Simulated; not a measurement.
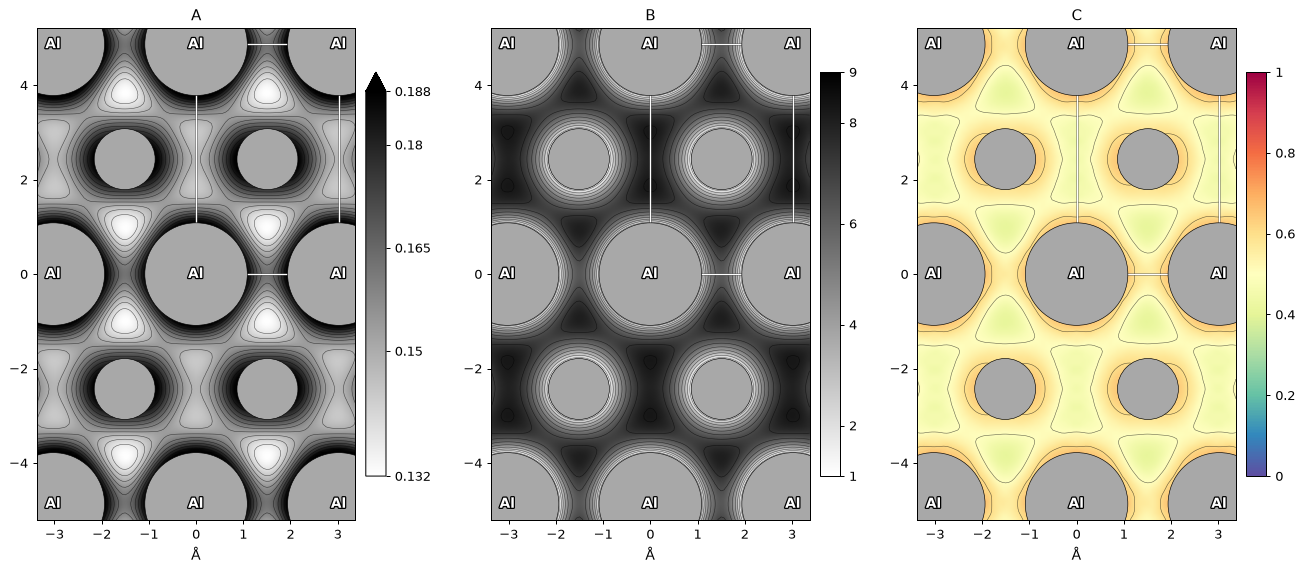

Al: 3 fields on the (100) plane of the conventional cell, with unlabelled colour scales. Grey discs cover the atomic cores.

Space group P6₃/mmc; a structure from a database of computed crystals, not necessarily the ambient phase; changed on purpose from its base cell (strain +0.0750 x Voigt [1, 1, 0, 0, 0, 0], atoms carried along); computed pressure about −9 GPa in this cell.

Computed with DFT PBEsol, scalar-relativistic, plane waves, PAW.

```
Al
1.0
     3.02339    0.00000    0.00000
    -1.51169    2.61833    0.00000
     0.00000    0.00000    4.86685
Al
2
Direct
  0.66667 0.33333 0.75000
  0.33333 0.66667 0.25000
```

Q: The panels show electron localisation function, electrostatic potential energy of an electron and valence pseudo-density in some order. Assign them.

A: Panel A: valence pseudo-density. Panel B: electrostatic potential energy of an electron (low next to the atoms, rising into the space between them). Panel C: electron localisation function. From the grid: Al–Al (3.02 Å): ρ at the midpoint is about 0.16 e/Å³; the ELF peaks at about 0.65 between the atoms.

Cost: the PBEsol single point behind this (2 atoms in its input) took 9.3 s (wall time) on one thread of Intel Xeon at 2.5 GHz (Skylake/Cascade Lake), with a peak memory of 0.37 GiB. The host was shared, so the time is rough. The program was a development build.
